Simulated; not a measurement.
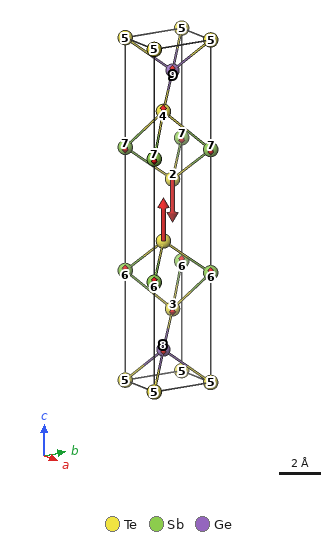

A relaxation of a crystal of Ge$_{2}$Sb$_{2}$Te$_{5}$ (set up in P-3m1). The starting structure is drawn; red arrows show the displacements (the part carried along by the change of the cell is left out), magnified 10 times.

Style: ball-and-stick. Shown: the cell of the calculation, slightly off an axis.

The run lets cell and atoms move.

All numbers below come from Kohn-Sham DFT of a periodic cell, PBE, built-in PAW.

The input:
```yaml
crystal:
  lattice:
    - [4.2940644248, 0.0, 0.0]
    - [-2.1470322124, 3.7187688774, 0.0]
    - [0.0, 0.0, 17.101346]
  atoms:
    - { symbol: Te, position: [0.6666666667, 0.3333333333, 0.419892] }
    - { symbol: Te, position: [0.3333333333, 0.6666666667, 0.580108] }
    - { symbol: Te, position: [0.3333333333, 0.6666666667, 0.201542] }
    - { symbol: Te, position: [0.6666666667, 0.3333333333, 0.798458] }
    - { symbol: Te, position: [0.0, 0.0, 0.0] }
    - { symbol: Sb, position: [0.0, 0.0, 0.320068] }
    - { symbol: Sb, position: [0.0, 0.0, 0.679932] }
    - { symbol: Ge, position: [0.6666666667, 0.3333333333, 0.102895] }
    - { symbol: Ge, position: [0.3333333333, 0.6666666667, 0.897105] }
hamiltonian:
  xc: pbe
  pseudopotentials: { kind: paw }
kpoints:
  mp_grid: { grid: [5, 5, 2] }
scf:
  occupations: { method: fermi_dirac, width: 0.05 }
output:
  forces: true
  stress: true
  eigenvalues: true
  write_density: true
  write_potential: true
  elf: true
  volumetric_format: npy
relax:
  f_tol: 0.01
  max_steps: 40
  cell: { stress_tol: 0.05, p_target: 20.0 }
```

Run as
```bash
dft run input.yaml --threads 4 --pin off --max-ram 11264MiB --backend cpu --events-out ev --progress --plain --runs-dir out
```

Q: What did the optimiser do to the structure, and how much energy did it gain?

A: The energy rises by 378 meV per atom in 6 accepted moves (8 points after the start). With the target pressure of 20 GPa, the enthalpy E + pV changes by −518 meV per atom. The largest force component goes from 0.12 to 0.0089 eV/Å. The pressure goes from 0.30 to 20.02 GPa. The line search rejected the trial step at point 5 of the run, counted from 0. The SCF was repeated once at an unchanged geometry on a basis and grid sized afresh for the cell, which shifted the energy by 1.1 meV per atom at most. The largest moves relative to the cell, 0.22 Å, are those of Te atoms. By element the largest moves are Te 0.22 Å, Sb 0.03 Å, Ge 0.03 Å. The drawn cell changes as follows: a = b 4.294 → 3.783 Å (−11.9 %), c 17.101 → 16.817 Å (−1.7 %); the volume changes by −23.7 %. Among the contacts that change: Te–Te 3.695 → 3.140 Å, Ge–Te 3.040 → 2.769 Å, Ge–Te 2.999 → 2.739 Å, Sb–Te 3.202 → 3.001 Å. Among the angles between lasting bonds that change: Te–Sb–Te 91.0° → 82.3°, Sb–Te–Sb 91.0° → 82.3°, Te–Sb–Te 92.3° → 99.7°. The space group stays P-3m1 (No. 164). The run took 45 s on 4 threads of Arm Neoverse V1 (shared host), peak memory 0.93 GiB.
